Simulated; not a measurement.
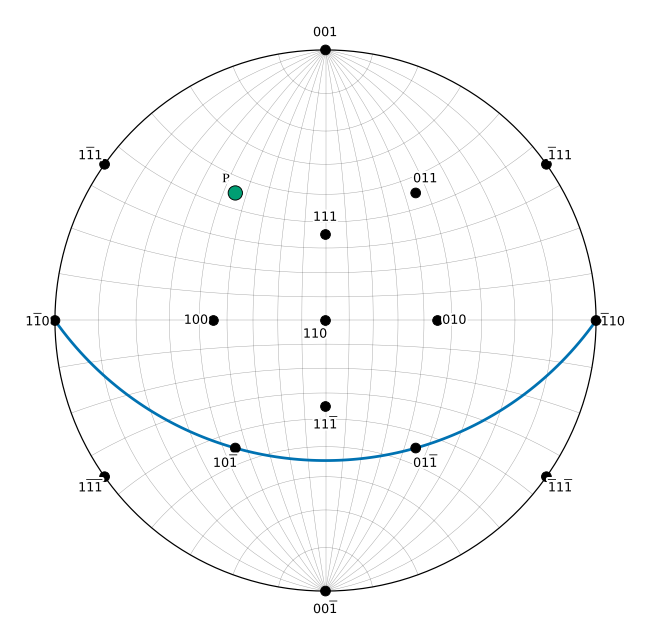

Stereographic projection of plane normals (upper hemisphere) centred on (1 1 0). Crystal: V₃Co, the input geometry of an electronic-structure calculation (not necessarily at equilibrium). Geometry calculated from the standardised cell; symmetry tolerance 0.002 Å.

a = 4.647 Å, b = 4.647 Å, c = 4.647 Å, α = 90.00°, β = 90.00°, γ = 90.00°.

Q: Index the pole marked P.

A: P is (1 0 1), 60.0° from the centre.

Q: Which zone does the coloured great circle trace?

A: The zone [1 1 1]: its poles satisfy h + k + l = 0.

Q: What is the angle between the normals of (1 −1 0) and (1 1 −1), and what are their d_hkl = 1/|g|?

A: 90.0°; d = 3.286 Å and 2.683 Å.

Run time: the PBE single point behind this (8 atoms in its input) took 48 s (wall time) on 2 threads of Intel Xeon Platinum 8488C (Sapphire Rapids). The host was shared with other jobs. The program was a development build.
